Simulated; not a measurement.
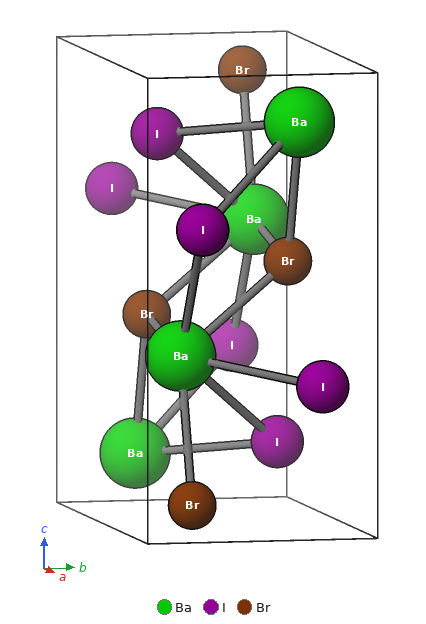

Ball-and-stick representation of a periodic structure, projected slightly off an axis. The parallelepiped is the conventional unit cell.

Cell parameters: a = 8.828 Å, b = 5.132 Å, c = 10.183 Å, α = 90.00°, β = 90.00°, γ = 90.00°.

Bond cut-offs: Ba–Br up to 4.16 Å, Ba–I up to 4.60 Å (cut-off distances).

### What is the formula unit?

BaIBr. The cell holds 4 Ba, 4 I, 4 Br, counting shared atoms by their share.

### Space group?

Pnma (No. 62), with Ba on 4c, I on 4c and Br on 4c.

### What kind of network do the bonds form?

The bonds build a three-dimensional framework.

Starting structure: a structure listed in the Materials Project. Cell shown after relaxation with the program, DFT, PBE, plane waves, PAW.

Cost: the PBE relaxation behind this (12 atoms in its input) took 43 s of wall time on 4 threads of Intel Xeon Platinum 8259CL (Skylake/Cascade Lake), with a peak memory of 1.5 GiB. The host was shared with other jobs. The program was a development build.
